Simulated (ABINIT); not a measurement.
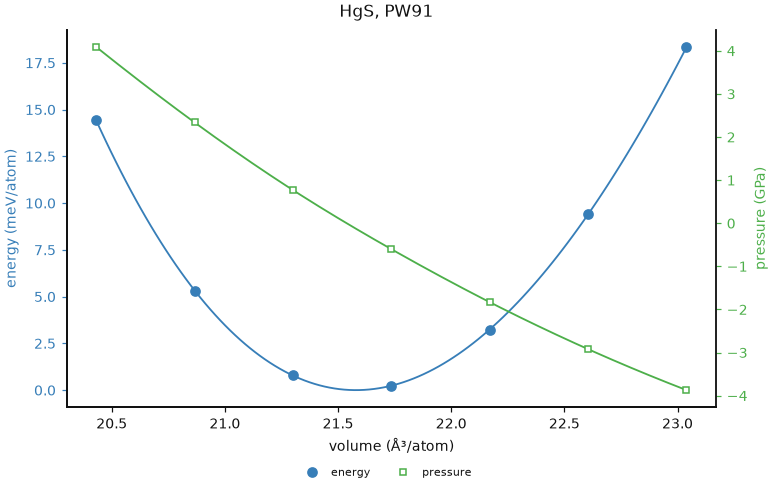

The plot gives the computed energy and pressure against volume for HgS, space group Fm-3m (No. 225).

Cell as given: a = 3.947 Å, b = 3.947 Å, c = 3.947 Å, α = 60.00°, β = 60.00°, γ = 60.00°; 2 atoms.

Calculation (ABINIT 10.8.3): plane-wave DFT, no spin polarisation; energies at scaled volumes of the given cell, shape and fractions fixed, counted from the fit's minimum, third-order Birch-Murnaghan fit. Level: PW91.

k mesh 8×8×8; occupations Fermi–Dirac; smearing width 0.05 eV; potentials JTH PAW PBE v2.0; wave cutoff 544.2 eV; program settings ecut fine grid 1088.46 eV.

Tabulate the plotted points.

```json
{"volume (Å³/atom)": "20.43", "energy (meV/atom)": "14.42", "pressure (GPa)": "4.09"}
{"volume (Å³/atom)": "20.87", "energy (meV/atom)": "5.31", "pressure (GPa)": "2.34"}
{"volume (Å³/atom)": "21.30", "energy (meV/atom)": "0.79", "pressure (GPa)": "0.77"}
{"volume (Å³/atom)": "21.74", "energy (meV/atom)": "0.25", "pressure (GPa)": "-0.60"}
{"volume (Å³/atom)": "22.17", "energy (meV/atom)": "3.24", "pressure (GPa)": "-1.83"}
{"volume (Å³/atom)": "22.60", "energy (meV/atom)": "9.41", "pressure (GPa)": "-2.92"}
{"volume (Å³/atom)": "23.04", "energy (meV/atom)": "18.35", "pressure (GPa)": "-3.87"}
```

Limits of the calculation: pressures at fixed basis lie under the slope of the energies; spin-orbit coupling left out, heavy elements.

Run time: the PW91 equation of state behind this (2 atoms in its input) took 2.7 min of wall time on one thread of Arm Neoverse V1. The command was `abinit run.abi > log 2>&1`. The host was shared, so the time is rough.
